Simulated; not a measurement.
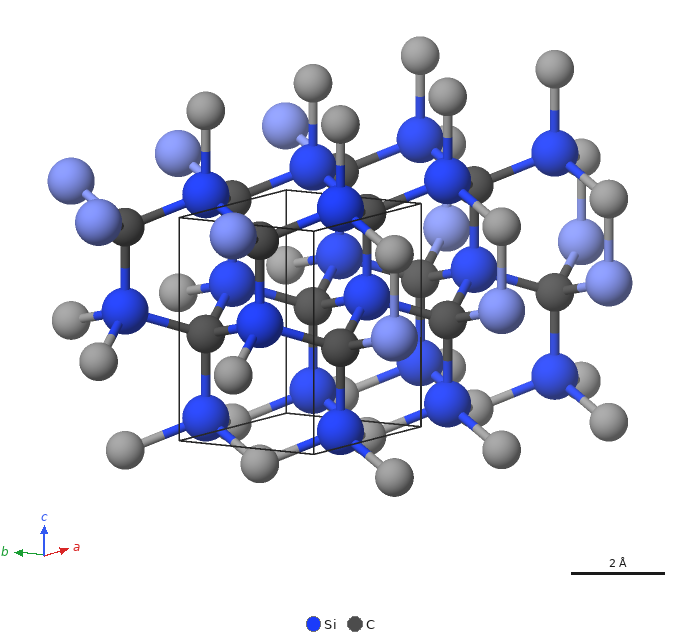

*The starting structure (ball-and-stick view of the cell of the calculation, repeated 3 × 2 × 1, seen at an oblique angle; neighbours outside the cell are drawn fainter). An atom can appear more than once, as a periodic image.*

Near neighbours in the periodic cell (some may lie outside the picture): Si has 4 C at 1.88 to 1.90 Å; C has 4 Si at 1.88 to 1.90 Å.

Run report: SiC, geometry relaxation

The run: geometry relaxation of SiC (P6₃mc, 4 atoms in the cell). Method and program: DFT r2SCAN, scalar-relativistic, plane waves, PAW, no spin polarisation.

The structure derives from a Materials Project entry.

### Log
```
Engine: dft, aarch64-unknown-linux-gnu
Pseudopotentials: kind: paw
Pseudopotential: Si, paw, valence charge 4, recommended cutoff 500 eV (meta_gga), Si.paw
Pseudopotential: C, paw, valence charge 4, recommended cutoff 500 eV (meta_gga), C.paw
Functional definition: r2SCAN
  parameter k0 = 0.174
  parameter k1 = 0.065
  parameter a1 = 4.9479
  exchange = r2scan_x(k0 = k0, k1 = k1, a1 = a1)
  correlation = r2scan_c
Crystal: 4 atoms, lattice volume = 41.275 Å³
Basis set: ecut = 500 eV, 1099 PW (Γ), exchange–correlation on 96×96×160 points (64 copies of the dense FFT grid, shifted against one another)
Bands: 12, of which v1, the nominal top of the filled ones, is band 8 counted from 1 (7 counted from 0)
Symmetry: 12 space group operations
Space group: P63mc (ITA 186), of the structure as read, at distance tolerance 3.5e-5 Å
k-points: 76 of 864 (time reversal used)
Non-local potential: Si, projectors of the file, l = 0: 2, l = 1: 2, l = 2: 2
Non-local potential: C, projectors of the file, l = 0: 2, l = 1: 2, l = 2: 1
PAW form: soft (Blöchl's): semilocal exchange-correlation on the pseudo side does not see the compensation charge
PAW frozen core: Si, regenerated for the run's functional (the file was generated under x = pbe(κ = 0.804, μ = 0.2195149727645171), c = pbe(β = 0.06672455060314922))
PAW frozen core: C, regenerated for the run's functional (the file was generated under x = pbe(κ = 0.804, μ = 0.2195149727645171), c = pbe(β = 0.06672455060314922))
PAW one-centre angular grid: Si, 302 points (default); XC on 160 Gauss nodes
PAW one-centre angular grid: C, 302 points (default); XC on 239 of its mesh's 2573 points in the sphere
Initial density: superposition of atomic densities (neutral atoms: chi_scale 0, normalization atom), corrected by the library's trained network
Initial wavefunctions: pseudopotential atomic-orbital guess
Functional: x = r2scan, c = r2scan; τ floored in thin density (d = 2e-4 eV/Å³)
SCF iter   1: F=—  HF=-1782.561649 eV  |F-HF|=—  |Δ(HF+E_count)|=         —  Δρ=5.86e-3  dr2=9.15e-3  dr2_τ=3.92e-1  ethr=1.77e-3  ⟨swp⟩=5.9  Hψ=6345  notcnv=0
preconditioner: auto → none  [insulator: Δε(μ)=2.617 eV  Ē_g=12.771 eV  σ=0.020 eV  W_gap=1.00  n_scr=2 (ndim 8)  ℏωp=23.1 eV  f_vac=0.000  D(μ)=0.00/eV (n_scr^D=0)  ε∞_Penn≈4.3]
SCF iter   2: F=—  HF=-1782.651781 eV  |F-HF|=—  |Δ(HF+E_count)|=   9.01e-2  Δρ=4.03e-3  dr2=3.59e-3  dr2_τ=6.57e-5  ethr=5.72e-5  ⟨swp⟩=3.0  Hψ=2689  notcnv=0
SCF iter   3: F=—  HF=-1782.651688 eV  |F-HF|=—  |Δ(HF+E_count)|=   9.29e-5  Δρ=1.26e-3  dr2=5.76e-4  dr2_τ=1.04e-5  ethr=2.25e-5  ⟨swp⟩=2.0  Hψ=1785  notcnv=0
SCF iter   4: F=—  HF=-1782.651738 eV  |F-HF|=—  |Δ(HF+E_count)|=   4.95e-5  Δρ=1.84e-4  dr2=9.25e-6  dr2_τ=2.69e-6  ethr=3.60e-6  ⟨swp⟩=2.0  Hψ=1526  notcnv=0
SCF iter   5: F=—  HF=-1782.651734 eV  |F-HF|=—  |Δ(HF+E_count)|=   3.27e-6  Δρ=6.26e-5  dr2=9.96e-7  dr2_τ=3.99e-8  ethr=5.78e-8  ⟨swp⟩=2.0  Hψ=1482  notcnv=0
SCF iter   6: F=-1782.651735 eV  HF=-1782.651735 eV  |F-HF|=1.25e-8  |Δ(HF+E_count)|=   3.56e-7  Δρ=1.88e-5  dr2=9.40e-8  dr2_τ=1.10e-9  ethr=6.25e-10  ⟨swp⟩=6.5  Hψ=5781  notcnv=0
SCF 1 converged in 6 iterations: F = -1782.651735 eV  dr2 = 9.40e-8
  greatest PAW one-centre occupation: 0.659 electrons in one spin orbital (limit 2), on the C atom at site 3 (counted from 0), in its partial waves of l = 0
relax step   1: F+E_penalty+E_count = -1782.65173478 eV  Δ(F+E_penalty+E_count) = +0.000e0 eV  max|allowed force component| = 2.710e-4 eV/Å  Δτ_max = 0.0000 Å  P = +0.406 GPa  Ω = 41.275 Å³  (6 SCF iters, dr2 threshold 1.00e-7 eV, accepted)
Crystal: 4 atoms, lattice volume = 41.315 Å³
Initial density: handed on by an earlier stage of this run
Initial wavefunctions: those handed on with the density
iter 1 solved again at ethr=1.80e-7 eV; its pass at ethr=3.10e-3 eV (dr2=2.88e-5 eV) is discarded
SCF iter   1: F=—  HF=-1782.651802 eV  |F-HF|=—  |Δ(HF+E_count)|=         —  Δρ=2.27e-4  dr2=2.69e-5  dr2_τ=7.50e-6  ethr=1.80e-7  ⟨swp⟩=1.0  Hψ=5778  notcnv=0
preconditioner: auto → none  [insulator: Δε(μ)=2.648 eV  Ē_g=12.756 eV  σ=0.020 eV  W_gap=1.00  n_scr=2 (ndim 8)  ℏωp=23.1 eV  f_vac=0.000  D(μ)=0.00/eV (n_scr^D=0)  ε∞_Penn≈4.3]
SCF iter   2: F=—  HF=-1782.651803 eV  |F-HF|=—  |Δ(HF+E_count)|=   5.24e-7  Δρ=4.83e-5  dr2=6.47e-7  dr2_τ=5.72e-7  ethr=1.68e-7  ⟨swp⟩=2.0  Hψ=1472  notcnv=0
SCF iter   3: F=-1782.651803 eV  HF=-1782.651803 eV  |F-HF|=3.22e-8  |Δ(HF+E_count)|=   2.63e-7  Δρ=2.22e-5  dr2=1.51e-7  dr2_τ=4.20e-9  ethr=2.50e-9  ⟨swp⟩=9.1  Hψ=6616  notcnv=0
SCF 2 converged in 3 iterations: F = -1782.651803 eV  dr2 = 1.51e-7
relax step   2: F+E_penalty+E_count = -1782.65180332 eV  Δ(F+E_penalty+E_count) = -6.854e-5 eV  max|allowed force component| = 2.072e-4 eV/Å  Δτ_max = 0.0000 Å  P = +0.183 GPa  Ω = 41.315 Å³  energy of the carried Pulay correction = -5.074e-6 eV  (3 SCF iters, dr2 threshold 4.00e-7 eV, accepted)
Crystal: 4 atoms, lattice volume = 41.348 Å³
iter 1 solved again at ethr=1.28e-7 eV; its pass at ethr=3.10e-3 eV (dr2=2.06e-5 eV) is discarded
SCF iter   1: F=—  HF=-1782.651817 eV  |F-HF|=—  |Δ(HF+E_count)|=         —  Δρ=1.90e-4  dr2=1.92e-5  dr2_τ=5.32e-6  ethr=1.28e-7  ⟨swp⟩=1.0  Hψ=5783  notcnv=0
preconditioner: auto → none  [insulator: Δε(μ)=2.649 eV  Ē_g=12.750 eV  σ=0.020 eV  W_gap=1.00  n_scr=2 (ndim 8)  ℏωp=23.1 eV  f_vac=0.000  D(μ)=0.00/eV (n_scr^D=0)  ε∞_Penn≈4.3]
SCF iter   2: F=—  HF=-1782.651818 eV  |F-HF|=—  |Δ(HF+E_count)|=   7.21e-7  Δρ=4.63e-5  dr2=6.48e-7  dr2_τ=3.91e-7  ethr=1.20e-7  ⟨swp⟩=2.0  Hψ=1469  notcnv=0
SCF iter   3: F=—  HF=-1782.651818 eV  |F-HF|=—  |Δ(HF+E_count)|=   1.97e-7  Δρ=2.04e-5  dr2=1.36e-7  dr2_τ=4.36e-9  ethr=5.59e-10  ⟨swp⟩=9.0  Hψ=6584  notcnv=0
SCF iter   4: F=-1782.651818 eV  HF=-1782.651818 eV  |F-HF|=8.13e-10  |Δ(HF+E_count)|=   3.33e-8  Δρ=2.54e-6  dr2=1.93e-9  dr2_τ=1.17e-10  ethr=5.59e-10  ⟨swp⟩=7.9  Hψ=5095  notcnv=0
SCF 3 converged in 4 iterations: F = -1782.651818 eV  dr2 = 1.93e-9
relax step   3: F+E_penalty+E_count = -1782.65181820 eV  Δ(F+E_penalty+E_count) = -1.488e-5 eV  max|allowed force component| = 9.393e-5 eV/Å  Δτ_max = 0.0000 Å  P = +0.000 GPa  Ω = 41.348 Å³  energy of the carried Pulay correction = -9.277e-6 eV  (4 SCF iters, dr2 threshold 8.94e-8 eV, accepted)
Initial wavefunctions: pseudopotential atomic-orbital guess (no wavefunctions were taken with the density)
iter 1 solved again at ethr=4.20e-8 eV; its pass at ethr=3.10e-3 eV (dr2=6.72e-6 eV) is discarded
SCF iter   1: F=—  HF=-1782.651828 eV  |F-HF|=—  |Δ(HF+E_count)|=         —  Δρ=3.30e-6  dr2=2.03e-9  dr2_τ=4.44e-10  ethr=4.20e-8  ⟨swp⟩=3.3  Hψ=9028  notcnv=0
preconditioner: auto → none  [insulator: Δε(μ)=2.652 eV  Ē_g=12.751 eV  σ=0.020 eV  W_gap=1.00  n_scr=2 (ndim 8)  ℏωp=23.1 eV  f_vac=0.000  D(μ)=0.00/eV (n_scr^D=0)  ε∞_Penn≈4.3]
SCF iter   2: F=—  HF=-1782.651828 eV  |F-HF|=—  |Δ(HF+E_count)|=   4.25e-7  Δρ=1.20e-6  dr2=1.59e-10  dr2_τ=2.39e-11  ethr=1.27e-11  ⟨swp⟩=2.9  Hψ=1754  notcnv=0
SCF iter   3: F=-1782.651828 eV  HF=-1782.651828 eV  |F-HF|=8.64e-11  |Δ(HF+E_count)|=  2.82e-10  Δρ=5.82e-7  dr2=3.24e-11  dr2_τ=1.04e-11  ethr=1.00e-12  ⟨swp⟩=6.9  Hψ=4994  notcnv=0
SCF 4 converged in 3 iterations: F = -1782.651828 eV  dr2 = 3.24e-11
relax step   4: F+E_penalty+E_count = -1782.65182804 eV  Δ(F+E_penalty+E_count) = -9.835e-6 eV  max|allowed force component| = 9.314e-5 eV/Å  Δτ_max = 0.0000 Å  P = +0.000 GPa  Ω = 41.348 Å³  stress off target by 1.14e-2 GPa  SCF on the basis re-selected at this cell (its energy is not comparable with the rows above)  (3 SCF iters)
```

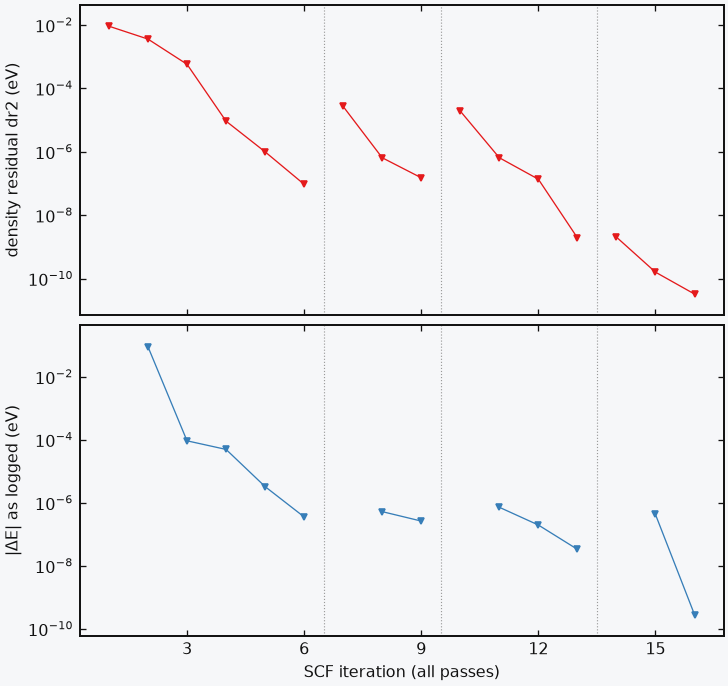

*Convergence of the self-consistent field: density residual dr2 and size of the energy change against the SCF iteration. The dotted lines part the SCF passes of the relaxation: geometry steps, rejected trials and re-solves on a re-selected basis.*

The passes take 6, 3, 4 and 3 iterations.

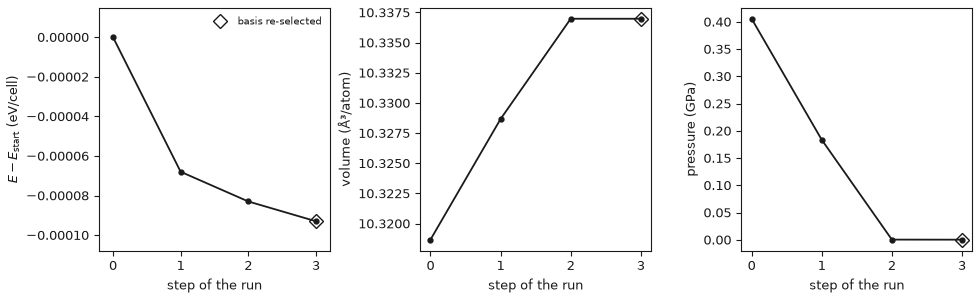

*Progress of the relaxation, step by step (the first geometry is step 0 here and step 1 in the log).*

The energy falls by 0.1 meV per cell of the calculation in 2 geometry steps. Largest force component: 0.00027 eV/Å at the start, under 0.0001 eV/Å at the end. The pressure goes from 0.41 to 0.00 GPa. No atom moves by more than 0.005 Å relative to the cell. The volume changes by +0.2 %, with a = b 3.074 → 3.075 Å (+0.1 %), c 5.045 → 5.048 Å (+0.1 %). The space group stays P6_3mc (No. 186). A last SCF at the same geometry on a re-selected plane-wave basis shifts the energy by next to nothing (0.0 meV per cell of the calculation). (Atoms are counted from 1 in the order of the input.)

```
basis re-selected at this cell: Δ(F+E_penalty+E_count) = -9.835e-6 eV, ΔP = -0.000 GPa vs the last step (what re-selecting the basis moved, of the pressure what is left beyond the Pulay correction that the steps carried, after the strain that the cell walked since its last selection, with what the two solves' SCF thresholds leave and, on support functions, any second-order correction that the steps lacked; it is no measure of the basis error at this ecutwfc). This SCF's stress stands 1.14e-2 GPa from its target on what of the cell is left free (relax.cell.stress_tol is 5.00e-2 GPa) and its largest allowed force component is 9.31e-5 eV/Å (relax.f_tol is 5.00e-3 eV/Å): within both
SCF converged after 3 iterations
Free energy (F): -1782.651828 eV
Harris-Foulkes:  -1782.651828 eV  (|F-HF|=8.64e-11)
Internal energy: -1782.651828 eV  (E = F + TS)
E sigma→0 (E₀):  -1782.651828 eV
Fermi energy:    10.851219 eV
--- Per-component energies (eV) ---
  E_band       = 51.172738
  E_kinetic    = 272.222389
  E_local      = -208.962968  (includes V_loc(G=0)·N_el)
  E_nonlocal   = 100.682424
  E_hartree    = 65.869342
  E_xc         = -202.782680
  E_vxc        = -237.377059  (∫ρ·V_xc dr)
  E_paw        = -1240.568587  (= ΣΔE_a)
  E_vpaw       = -18.273091  (= ΣTr[D̂ρ^β])
  E_aug_tail   = 0.000016  (compensation charges beyond the density's cutoff)
  E_vtau       = 11.142358  (kinetic-family band-sum trace: ∫τ·v_τ [+ j·A + Jᵃ·Aᵃ] dr)
  E_ewald      = -568.909351
  E_core_change = -0.202413  (= ΣΔE_core)
  E_smearing   = -0.000000  (= −TS)
  E_closure    = 0.000000  (closes the sum)
  Σ components = -1782.651828   (vs F -1782.651828, Δ=0.00e0)
--- Forces (eV/Å), atoms counted from 1 ---
  atom   1  Si    -0.00000000     0.00000000    -0.00009501
  atom   2  Si     0.00000000    -0.00000000    -0.00009501
  atom   3  C     -0.00000000    -0.00000000     0.00009127
  atom   4  C      0.00000000    -0.00000000     0.00009127
  max |Σ_I F_I| component: 7.48e-6 eV/Å
--- Stress (GPa, compression-positive) ---
        0.006052      -0.000000      -0.000000
       -0.000000       0.006052       0.000000
       -0.000000       0.000000      -0.011399
  P = ⅓ Tr σ = 0.0002 GPa (0.002 kbar)
--- Band table (eV; the first three rows and the last of 76) ---
  k-point 0: bands = ["-6.8295", "-3.2023", "0.5324", "8.1429", "8.1429", "9.4123", "9.5254", "9.5254", "14.8910", "16.2740", "16.7163", "16.7163"]
  k-point 1: bands = ["-6.6888", "-3.7334", "1.2939", "8.2226", "8.2226", "8.6447", "9.4175", "9.4175", "15.0210", "16.7598", "16.7598", "16.8559"]
  k-point 2: bands = ["-6.2713", "-4.7009", "2.9374", "6.9134", "8.4484", "8.4484", "9.1354", "9.1354", "15.4036", "16.7718", "16.9649", "16.9649"]
  k-point 75: bands = ["-1.9750", "-1.9750", "1.5323", "1.5323", "3.6994", "3.6994", "7.7052", "7.7052", "15.1091", "15.1091", "16.0819", "16.0819"]
--- Relaxed structure (3 steps of the walk, 3 accepted, 1 SCFs on fresh bases) ---
  F+E_penalty+E_count = -1782.65182804 eV   max|allowed force component| = 9.314e-5 eV/Å   (the final SCF, on the basis selected at the relaxed cell)
  cell:  # Å, volume = 41.3479 Å³
    - [3.075297571727826, 2.2837746197666714e-33, 3.996605584591675e-34]
    - [-1.537648785863913, 2.663285821312894, 5.877922740194572e-20]
    - [6.091916134769538e-34, 1.1141420099434788e-19, 5.048340995301309]
  atoms:
    - { symbol: Si, position: [0.33333333333333326, 0.6666666666666665, 0.49960138259111087] }
    - { symbol: Si, position: [0.6666666666666665, 0.33333333333333326, 0.9996013825911108] }
    - { symbol: C, position: [0.33333333333333326, 0.6666666666666665, 0.8753986174088891] }
    - { symbol: C, position: [0.6666666666666665, 0.33333333333333326, 0.37539861740888925] }
```

### Trajectory as extended XYZ (Å, eV, eV/Å), 4 frames, from step=1 to step=4
```
4
Lattice="3.0735 0.0000 0.0000 -1.5368 2.6617 0.0000 0.0000 0.0000 5.0452" Properties=species:S:1:pos:R:3:forces:R:3 step=1 energy=-1782.65173 pressure_GPa=0.41
Si    0.0000    1.7745    2.5206    0.0000   0.0000  -0.0003
Si    1.5368    0.8872    5.0432    0.0000   0.0000  -0.0003
C     0.0000    1.7745    4.4166    0.0000   0.0000   0.0003
C     1.5368    0.8872    1.8940    0.0000   0.0000   0.0003
4
Lattice="3.0745 0.0000 0.0000 -1.5373 2.6626 0.0000 0.0000 0.0000 5.0468" Properties=species:S:1:pos:R:3:forces:R:3 step=2 energy=-1782.65180 pressure_GPa=0.18
Si    0.0000    1.7751    2.5214    0.0000   0.0000   0.0002
Si    1.5373    0.8875    5.0448    0.0000   0.0000   0.0002
C     0.0000    1.7751    4.4180    0.0000   0.0000  -0.0002
C     1.5373    0.8875    1.8946    0.0000   0.0000  -0.0002
4
Lattice="3.0753 0.0000 0.0000 -1.5376 2.6633 0.0000 0.0000 0.0000 5.0483" Properties=species:S:1:pos:R:3:forces:R:3 step=3 energy=-1782.65182 pressure_GPa=0.00
Si    0.0000    1.7755    2.5222    0.0000   0.0000  -0.0001
Si    1.5376    0.8878    5.0463    0.0000   0.0000  -0.0001
C     0.0000    1.7755    4.4193    0.0000   0.0000   0.0001
C     1.5376    0.8878    1.8951    0.0000   0.0000   0.0001
4
Lattice="3.0753 0.0000 0.0000 -1.5376 2.6633 0.0000 0.0000 0.0000 5.0483" Properties=species:S:1:pos:R:3:forces:R:3 step=4 energy=-1782.65183 pressure_GPa=0.00
Si    0.0000    1.7755    2.5222    0.0000   0.0000  -0.0001
Si    1.5376    0.8878    5.0463    0.0000   0.0000  -0.0001
C     0.0000    1.7755    4.4193    0.0000   0.0000   0.0001
C     1.5376    0.8878    1.8951    0.0000   0.0000   0.0001
```

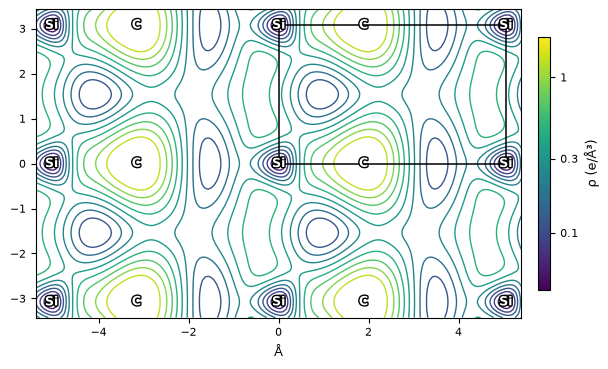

*Valence pseudo-density on the (11̄0) plane of the conventional cell.*

The section cuts through Si and C sites. Si–C (1.90 Å): the density is about 0.88 e/Å³ at the midpoint. Away from the nuclei the density in this plane falls to 0.09 e/Å³ at its lowest. The plotted fields are those of the smooth pseudo-waves, so they aren't physical inside the PAW spheres.

This output came from the following input.

### The input
```yaml
crystal:
  lattice:
    - [3.0735139282, 0.0, 0.0]
    - [-1.5367569641, 2.6617411407, 0.0]
    - [0.0, 0.0, 5.04524771]
  atoms:
    - { symbol: Si, position: [0.33333333, 0.66666667, 0.4996024] }
    - { symbol: Si, position: [0.66666667, 0.33333333, 0.9996024] }
    - { symbol: C, position: [0.33333333, 0.66666667, 0.8753976] }
    - { symbol: C, position: [0.66666667, 0.33333333, 0.3753976] }
basis:
  ecutwfc: 500
kpoints:
  mp_grid: { grid: [12, 12, 6] }
hamiltonian:
  xc: r2scan
scf:
  occupations: { method: gaussian, width: 0.02 }
output:
  forces: true
  stress: true
  eigenvalues: true
  write_density: true
  write_potential: true
  elf: true
  volumetric_format: npy
relax:
  adjacent_minimum: "off"
  f_tol: 0.005
  max_steps: 80
  cell: { stress_tol: 0.05 }
```

Run as:
```bash
dft run input.yaml --threads 1 --pin off --max-ram 2560MiB --backend cpu --events-out ev --progress --plain --runs-dir out
```

### Summary

| quantity | value |
| --- | --- |
| outcome | converged |
| space group (tolerance 0.01 Å) | P6₃mc (186) |
| electrons treated | 16 |
| free energy | −1782.6518 eV |
| Fermi energy | 10.851 eV |
| gap on the k-point mesh | 2.65 eV |
| pressure | 0.00 GPa |
| final volume | 41.35 Å³ |
| largest force (length of the vector) at the end | under 0.001 eV/Å |
| final cell | a = 3.075 Å, b = 3.075 Å, c = 5.048 Å, α = 90.00°, β = 90.00°, γ = 120.00° |
| hardware | 1 thread of Arm Neoverse V1, 24 GiB of memory available, shared host |
| wall time | 36 s |
| peak memory | 0.45 GiB |
